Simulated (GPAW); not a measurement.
System: MoS₂, space group P6_3/mmc (No. 194).

The given structure:
```cif
data_structure
_symmetry_space_group_name_H-M 'P 1'
_symmetry_Int_Tables_number 1
_cell_length_a 3.1690
_cell_length_b 3.1690
_cell_length_c 12.3240
_cell_angle_alpha 90.000
_cell_angle_beta 90.000
_cell_angle_gamma 120.000
_cell_volume 107.18
loop_
_atom_site_label
_atom_site_type_symbol
_atom_site_fract_x
_atom_site_fract_y
_atom_site_fract_z
_atom_site_occupancy
Mo1 Mo 0.66667 0.33333 0.75000 1
Mo2 Mo 0.33333 0.66667 0.25000 1
S1 S 0.66667 0.33333 0.37700 1
S2 S 0.33333 0.66667 0.87700 1
S3 S 0.66667 0.33333 0.12300 1
S4 S 0.33333 0.66667 0.62300 1
```

Method: PAW DFT in plane waves, on a grid or in atomic orbitals, no spin polarisation; energies at scaled volumes of the given cell, shape and fractions fixed, counted from the fit's minimum, third-order Birch-Murnaghan fit (GPAW 26.7.0). Level: r2SCAN.

k mesh 6×6×2; occupations Fermi–Dirac; smearing width 0.05 eV; potentials GPAW PAW data sets (gpaw data 1.2.1); wave cutoff 600 eV; program settings basis pw.

Predict the energy and pressure against volume. The volume takes the values 16.79, 17.15, 17.51, 17.86, 18.22, 18.58, 18.94 Å³/atom.

A third-order Birch–Murnaghan fit gives V0 = 17.97 Å³/atom, B0 = 150 GPa and B′ = 4.2. The energy is 40.86 meV/atom at volume 16.79 Å³/atom and 21.97 meV/atom at 18.94 Å³/atom; the lowest computed point is at volume 17.86 Å³/atom (0.34 meV/atom), and no other minimum shows. The pressure falls from 11.66 GPa at volume 16.79 Å³/atom to −7.09 GPa at 18.94 Å³/atom, and changes sign near 17.96 Å³/atom.

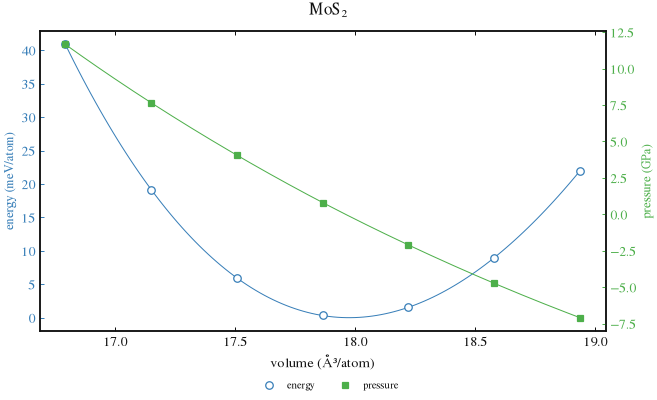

Note: the atomic fractions, and in a volume scan the shape, are frozen while scaling, which makes layered, chain and framework solids too stiff.

Cost: the r2SCAN equation of state behind this (6 atoms in its input) needed 5.6 min of wall time on 4 MPI ranks of AMD EPYC 7R43 (Zen 3). The host was shared with other jobs, which can slow a run.
